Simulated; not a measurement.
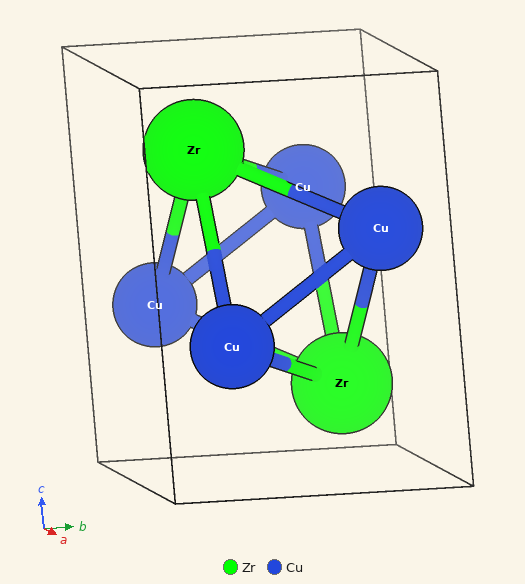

An orthographic ball-and-stick view of the structure, slightly off an axis. The frame is the conventional unit cell; atoms at its boundary are shown with their periodic copies.

Unit-cell dimensions: a = 3.242 Å, b = 4.138 Å, c = 5.510 Å, α = 90.00°, β = 105.91°, γ = 90.00°.

Treated as bonds: Cu–Cu up to 2.84 Å, Cu–Zr up to 3.09 Å (cut-off distances).

Formula?

ZrCu. The cell holds 2 Zr, 2 Cu, counting shared atoms by their share.

State the space group and its number.

P2_1/m (No. 11), with Zr on 2e and Cu on 2e.

What extended units do the bonds make?

The bonds build a three-dimensional framework.

The model was built from a structure listed in the Materials Project. Earlier steps of the study may have refined or changed the cell and positions. A calculation with the program used it as input.

Time and hardware: the run behind this (4 atoms in its input) needed 7 min of wall time on one thread (processor not recorded). The program was a development build.
